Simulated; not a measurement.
CoSn15O32: several calculations on one system

### Relaxation

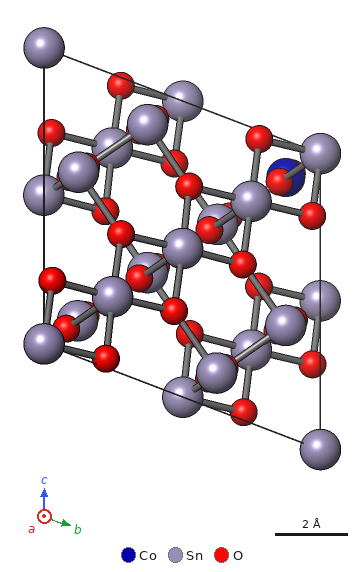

A defect cell of composition CoSn15O32, before the relaxation. The picture is a ball-and-stick view of the cell of the calculation, seen along the a axis.

Case: Co on a Sn site (a), charge +0, atoms relaxed at the host's cell, started again with a moment of 1 muB.

These are results of DFT PBE, scalar-relativistic, plane waves, PAW, not measurements.

(plane-wave cutoff 420 eV; k-point mesh 2 × 2 × 2; occupations gaussian; smearing width 0.01 eV; mesh shifted by (0.5, 0.5, 0.5); collinear spin; atoms relaxed in a fixed cell; force threshold 0.025 eV/Å; at most 45 steps)

```
CELL_PARAMETERS angstrom
4.82652 4.82837 6.47633
4.82652 -4.82837 -6.47633
-4.82652 4.82837 -6.47633
ATOMIC_POSITIONS crystal
Co 0.50000 0.87500 0.87500
Sn 0.50000 0.62839 0.62839
Sn 0.50000 0.37500 0.37500
Sn 0.50000 0.12161 0.12161
Sn 0.00000 0.37500 0.87500
Sn 0.00000 0.12500 0.62500
Sn 0.00000 0.87500 0.37500
Sn 0.00000 0.62500 0.12500
Sn 0.00119 0.74947 0.74947
Sn 0.00119 0.50172 0.50172
Sn 0.99881 0.24828 0.24828
Sn 0.99881 0.00053 0.00053
Sn 0.50000 0.24748 0.75051
Sn 0.50000 0.99949 0.50252
Sn 0.50000 0.75051 0.24748
Sn 0.50000 0.50252 0.99949
O 0.31679 0.89715 0.89720
O 0.31679 0.66959 0.66964
O 0.30639 0.40505 0.40510
O 0.30639 0.15129 0.15134
O 0.80724 0.40306 0.90472
O 0.80724 0.15251 0.65418
O 0.80724 0.90467 0.40311
O 0.80724 0.65413 0.15257
O 0.49995 0.02738 0.72257
O 0.49995 0.77819 0.47179
O 0.49995 0.52779 0.22216
O 0.49995 0.27816 0.97175
O 0.99516 0.52556 0.71959
O 0.99996 0.27915 0.47081
O 0.00473 0.03035 0.22438
O 0.99996 0.77915 0.97081
O 0.50005 0.72262 0.02743
O 0.50005 0.47184 0.77825
O 0.50005 0.22221 0.52784
O 0.50005 0.97181 0.27821
O 0.00484 0.22444 0.03041
O 0.00004 0.97085 0.77919
O 0.99527 0.71965 0.52562
O 0.00004 0.47085 0.27919
O 0.68321 0.08041 0.08036
O 0.68321 0.85285 0.85280
O 0.69361 0.59871 0.59866
O 0.69361 0.34495 0.34490
O 0.19276 0.59749 0.09582
O 0.19276 0.34694 0.84528
O 0.19276 0.09587 0.59743
O 0.19276 0.84533 0.34689
```

**Where does the relaxation end?**

After 3 accepted moves (4 points after the start) the energy has fallen by 0.231 eV per cell of the calculation. The largest force component goes from 0.84 to 0.019 eV/Å. 1 step only repeated the SCF at the same geometry. The largest moves, 0.15 Å, are those of O25 and O33. O25 goes along [0 −1 1]. Largest moves by element: O 0.15 Å, Sn 0.06 Å. Co stays in place. The lattice vectors keep their values. Near-neighbour distances that change, for instance: Co1–O25 2.081 → 1.932 Å, Sn3–O27 2.087 → 2.167 Å, Sn13–O25 2.074 → 2.141 Å, Co1–O17 1.933 → 1.961 Å. Among the angles between lasting bonds that change: Sn15–O33–Sn16 101.5° → 97.9°, Sn2–O34–Sn13 130.6° → 133.0°, Sn2–O34–Sn16 127.4° → 125.1°.

History of the run:

| step | E − E(0), meV/atom | largest force component, eV/Å | note |
| --- | --- | --- | --- |
| 0 | 0.00 | 0.8365 |  |
| 1 | -2.59 | 0.5937 |  |
| 2 | -4.51 | 0.2398 |  |
| 3 | -4.82 | 0.0186 |  |
| 4 | -4.82 | 0.0185 | same geometry, SCF repeated |

The end point in the same view:

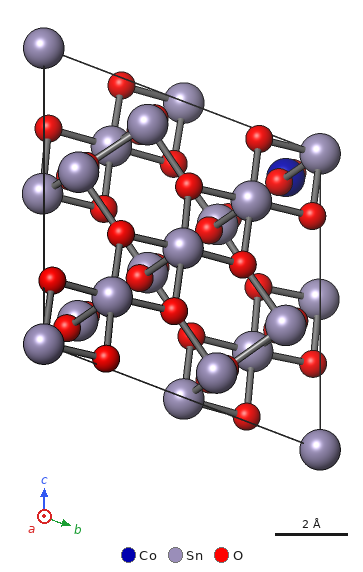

### Relaxation

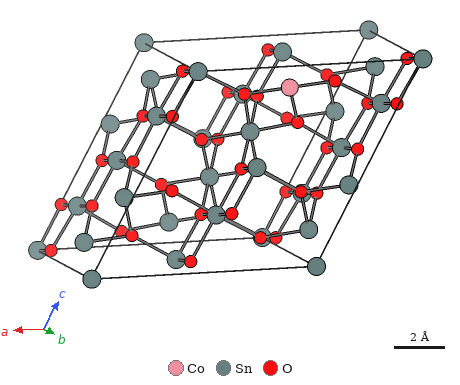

This is the input geometry for a relaxation of a defect cell of composition CoSn$_{15}$O$_{32}$ (cell charge +1). Style: ball-and-stick. Shown: the cell of the calculation, from a free direction.

Case: Co on a Sn site (a), charge +1, atoms relaxed at the host's cell.

Level of theory: DFT PBE, scalar-relativistic, plane waves, PAW.

Set-up: plane-wave cutoff 420 eV; k-point mesh 2 × 2 × 2; occupations gaussian; smearing width 0.01 eV; mesh shifted by (0.5, 0.5, 0.5); collinear spin; atoms relaxed in a fixed cell; force threshold 0.025 eV/Å; at most 45 steps.

```
CELL_PARAMETERS angstrom
4.82652 4.82837 6.47633
4.82652 -4.82837 -6.47633
-4.82652 4.82837 -6.47633
ATOMIC_POSITIONS crystal
Co 0.50000 0.87500 0.87500
Sn 0.50000 0.62811 0.62811
Sn 0.50000 0.37500 0.37500
Sn 0.50000 0.12189 0.12189
Sn 0.00000 0.37500 0.87500
Sn 0.00000 0.12500 0.62500
Sn 0.00000 0.87500 0.37500
Sn 0.00000 0.62500 0.12500
Sn 0.00390 0.75072 0.75072
Sn 0.00390 0.50318 0.50318
Sn 0.99610 0.24682 0.24682
Sn 0.99610 0.99928 0.99928
Sn 0.50000 0.24410 0.75514
Sn 0.50000 0.99485 0.50590
Sn 0.50000 0.75515 0.24410
Sn 0.50000 0.50590 0.99486
O 0.31580 0.89908 0.89913
O 0.31580 0.66668 0.66673
O 0.30645 0.40372 0.40377
O 0.30645 0.15269 0.15273
O 0.80675 0.40066 0.90607
O 0.80675 0.15068 0.65609
O 0.80675 0.90603 0.40070
O 0.80675 0.65605 0.15072
O 0.49997 0.01647 0.73349
O 0.49995 0.77622 0.46938
O 0.49996 0.53365 0.21631
O 0.49995 0.28057 0.97373
O 0.99449 0.52502 0.71947
O 0.99997 0.27897 0.47100
O 0.00539 0.03047 0.22492
O 0.99997 0.77896 0.97100
O 0.50003 0.73353 0.01651
O 0.50005 0.46943 0.77627
O 0.50004 0.21635 0.53369
O 0.50005 0.97378 0.28062
O 0.00551 0.22498 0.03053
O 0.00003 0.97104 0.77900
O 0.99461 0.71953 0.52508
O 0.00003 0.47103 0.27900
O 0.68420 0.08332 0.08327
O 0.68420 0.85092 0.85087
O 0.69355 0.59731 0.59727
O 0.69355 0.34628 0.34623
O 0.19325 0.59932 0.09391
O 0.19325 0.34934 0.84393
O 0.19325 0.09395 0.59928
O 0.19325 0.84397 0.34930
```

Question: Where does the relaxation end?

Answer: The largest moves, 0.045 Å, are those of O17, O18, O41 and O42. O42 goes along [−1 1 1]. By element the largest moves are O 0.045 Å, Sn 0.029 Å. Co stays in place. The cell stays as it was. Near-neighbour distances that change, for instance: Sn10–O18 2.132 → 2.179 Å, Co1–O17 1.961 → 1.918 Å, Sn2–O18 2.109 → 2.139 Å, Sn10–O44 2.119 → 2.099 Å. Among the angles between lasting bonds that change: O17–Sn4–O41 73.2° → 70.9°, Sn2–O42–Sn12 124.0° → 121.8°. After 4 geometry steps the energy has fallen by 98.1 meV per cell of the calculation. Largest force component: 0.64 eV/Å at the start, 0.012 eV/Å at the end. Cost: 91 s on 4 threads of AMD EPYC 9R45 96-Core Processor (Zen 5), with other jobs on the host, peak memory 3.4 GiB.

Limits of the set-up: the cell is charged, on a uniform background, and energies carry no finite-size correction.

### Defect

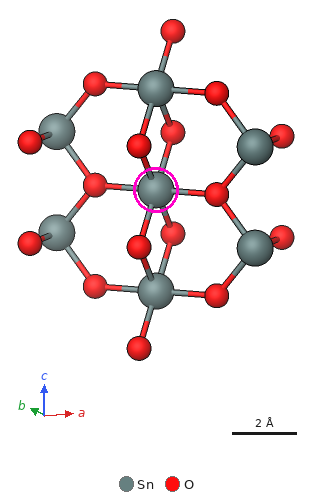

Perfect SnO₂. Style: ball-and-stick. Shown: the atoms within 5.4 Å of one point, in a slice 3.4 Å thick across the line of sight, slightly off an axis.

Method: DFT PBE, scalar-relativistic, plane waves, PAW. Set-up: plane-wave cutoff 420 eV; k-point mesh 2 × 2 × 2; occupations gaussian; smearing width 0.01 eV; mesh shifted by (0.5, 0.5, 0.5); collinear spin. The cell is small and the k-mesh coarse, so the numbers are rough. A uniform background neutralises the charged cell. The axes drawn are those of the host's conventional cell.

A tin atom is replaced by cobalt at the ringed place, in charge state +1. The supercell has 48 sites, and the atoms are relaxed at the host's cell.

### Predict the relaxed surroundings of the defect.

In the host the Sn atom has 6 O at 2.09 Å; the Co atom ends with 6 O at 1.92 to 1.94 Å. Of the host's atoms, an oxygen atom moves furthest from its site, by 0.18 Å. The cell's net moment is 2.00 μB.

The relaxed defect, seen from the same direction:

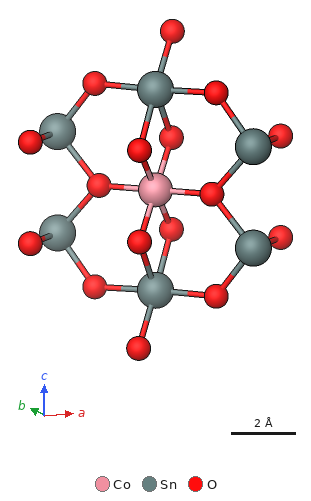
